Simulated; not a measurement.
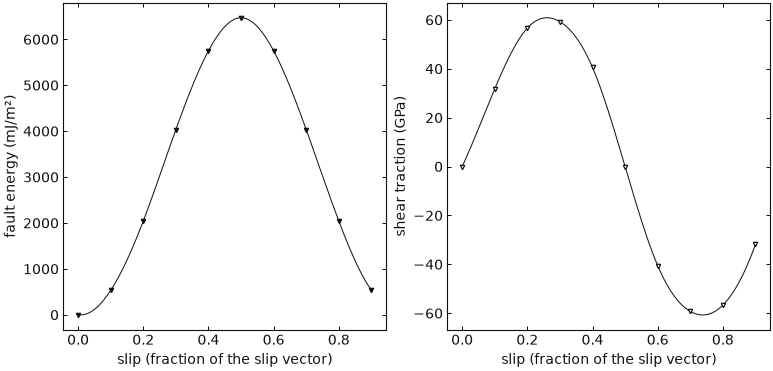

The plot gives the computed fault energy and shear traction against slip for NbP, space group I4_1md (No. 109).

Starting cell:
```yaml
crystal:
  lattice:
    - [-3.32025, 0.00000, 0.00000]
    - [0.00000, -3.32025, 0.00000]
    - [0.00000, 0.00000, 11.29039]
  atoms:
    - { symbol: Nb, position: [0.00000, 0.00000, 0.33389] }
    - { symbol: Nb, position: [0.50000, 0.50000, 0.83389] }
    - { symbol: Nb, position: [0.50000, 0.00000, 0.08389] }
    - { symbol: Nb, position: [0.00000, 0.50000, 0.58389] }
    - { symbol: P, position: [0.00000, 0.00000, 0.91614] }
    - { symbol: P, position: [0.50000, 0.50000, 0.41614] }
    - { symbol: P, position: [0.00000, 0.50000, 0.16614] }
    - { symbol: P, position: [0.50000, 0.00000, 0.66614] }
```

Computed with an electronic-structure code: rigid slide of a crystal across a plane by tilting cell vector c, one fault a cell, unrelaxed, by plane-wave density functional theory with PAW datasets, free energies less that of the undisturbed cell; scalar-relativistic. Level: PBEsol, no spin polarisation.

- wave cutoff: 420 eV
- k mesh: 14×14×4
- occupations: Gaussian
- smearing width: 0.15 eV
- k shift: (0, 0, 0) (mesh steps)
- start: relaxed
- height of the cut: 0 (fraction of cell vector c)
- slip vector: (1, 0) (multiples of cell vectors a and b)

The points at slip 0.6, 0.7, 0.8 and 0.9 follow from computed ones by symmetry.

**How high is the barrier to slip, and is there a metastable fault?**

The highest fault energy among the points, a lower bound to the barrier to rigid slip along this vector, is 6470 mJ/m² at slip 0.5; no local minimum, hence no metastable fault, shows among the points.

**What does the shear traction do across the range?**

It goes from 0 GPa at slip 0.0 to −32 GPa at 0.9, not monotonically, with a high of 59 GPa at 0.3 and a low of −59 GPa at 0.7.

Limits of the calculation: atoms far too close at some points of the scan.

The computed values:

```
slip (fraction of the slip vector)  fault energy (mJ/m²)  shear traction (GPa)
                               0.0                   0.0                     0
                               0.1                 531.5                    32
                               0.2                2041.8                    57
                               0.3                4034.5                    59
                               0.4                5750.4                    41
                               0.5                6471.1                     0
                               0.6                5750.4                   -41
                               0.7                4034.5                   -59
                               0.8                2041.8                   -57
                               0.9                 531.5                   -32
```

Run times: 6 of the runs behind this (PBEsol single point; inputs of 8 atoms) needed 18 to 34 s of wall time each (median 33 s), on 2 threads of Intel Xeon Platinum 8488C (Sapphire Rapids). Launch command: `dft run input.yaml --threads 2 --pin off --max-ram 5120MiB --backend cpu --events-out ev --progress --plain --runs-dir out`. The hosts were shared with other jobs. The program was a development build.
